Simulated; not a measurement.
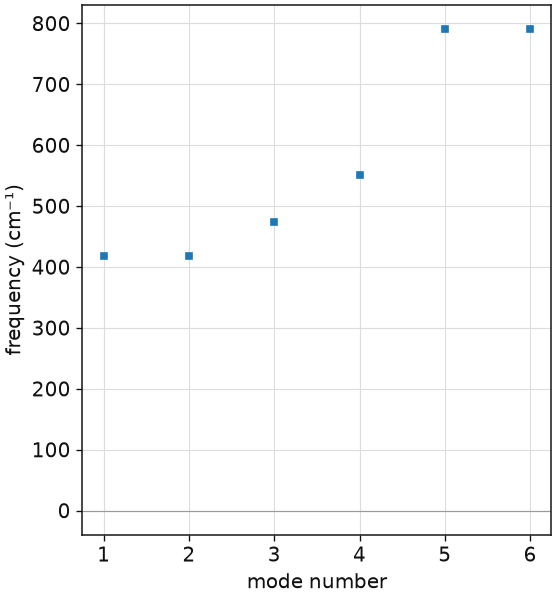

Zone-centre optical phonon frequencies (the three acoustic modes are left out) for NbB₂, space group P6/mmm (No. 191).

No frequency is imaginary, so the structure is stable to these displacements (zone-boundary modes weren't tested here). The highest mode lies at 791.3 cm⁻¹. The optical modes lie at 418.3 (×2), 473.4, 551.1, 791.3 (×2) cm⁻¹.

How it was computed, with an electronic-structure code: harmonic phonon frequencies at the zone centre with atoms at rest in the given cell, without the long-range term of polar modes, the three translations left out, imaginary frequencies are negative; plane waves with PAW datasets, Γ-centred k mesh. Level: LDA, no spin polarisation.

wave cutoff 420 eV; k mesh 18×18×14; occupations Fermi–Dirac; smearing width 0.15 eV; volume relative to the relaxed cell 1.02; phonon method linear response.

Structure:
```cif
data_structure
_symmetry_space_group_name_H-M 'P 1'
_symmetry_Int_Tables_number 1
_cell_length_a 3.0926
_cell_length_b 3.0926
_cell_length_c 3.3045
_cell_angle_alpha 90.000
_cell_angle_beta 90.000
_cell_angle_gamma 120.000
_cell_volume 27.37
loop_
_atom_site_label
_atom_site_type_symbol
_atom_site_fract_x
_atom_site_fract_y
_atom_site_fract_z
_atom_site_occupancy
Nb1 Nb 0.00000 0.00000 0.00000 1
B1 B 0.33333 0.66667 0.50000 1
B2 B 0.66667 0.33333 0.50000 1
```

Limits of the calculation: metal sensitive to the k mesh.

Input of the run:
```
crystal:
  lattice:
    - [3.0926278424, 0.0, 0.0]
    - [-1.5463139212, 2.678294276, 0.0]
    - [0.0, 0.0, 3.3044554944]
  atoms:
    - { symbol: Nb, position: [0.0, 0.0, 0.0] }
    - { symbol: B, position: [0.3333333333, 0.6666666667, 0.5] }
    - { symbol: B, position: [0.6666666667, 0.3333333333, 0.5] }
basis:
  ecutwfc: 420
kpoints:
  mp_grid: { grid: [18, 18, 14] }
hamiltonian:
  xc: lda
scf:
  occupations: { method: fermi_dirac, width: 0.15 }
output:
  eigenvalues: true
phonons:
  method: dfpt
  eigenvectors: true
```

Command:
```bash
dft run input.yaml --threads 1 --pin off --max-ram 3072MiB --backend cpu --events-out ev --progress --plain --runs-dir out
```

A run of the LDA phonon calculation behind this took 87 s on one thread of Arm Neoverse V2, with a peak memory of 1.1 GiB. The host was shared, so the time is rough. The program was a development build.
